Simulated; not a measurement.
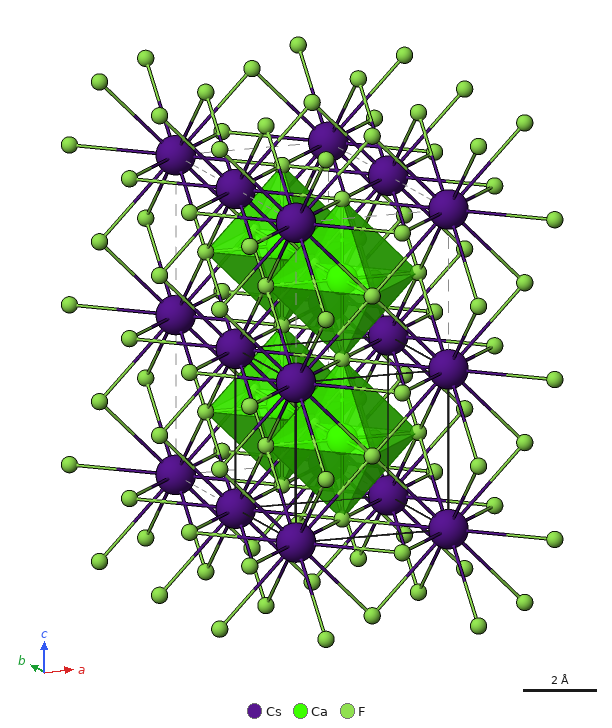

A polyhedral rendering, viewed slightly off an axis. Solid lines give the conventional unit cell, repeated here 1×2×2 times. Some atoms of the next cells are drawn as well.

CsCaF3, space group Pm-3m (No. 221), a = 4.49 Å, b = 4.49 Å, c = 4.49 Å, α = 90.00°, β = 90.00°, γ = 90.00°.

Calculation details: DFT, PBEsol, plane waves, PAW; a 420 eV plane-wave basis, Brillouin-zone sampling on a 6×6×6 mesh, Fermi-Dirac smearing of 0.02 eV, no spin polarisation.

### Is the electronic structure metallic or gapped?

An insulator at this level, with a gap of 7.10 eV, indirect; the smallest direct gap is 7.11 eV.

Its origin is a structure listed in the Materials Project. A relaxation with DFT, PBEsol, plane waves, PAW gave the geometry drawn.

Cost: the PBEsol relaxation behind this (5 atoms in its input) took 5 s (wall time) on 4 threads of Arm Neoverse V2, with a peak memory of 0.42 GiB. The host was shared, so the time is rough. The program was a development build.
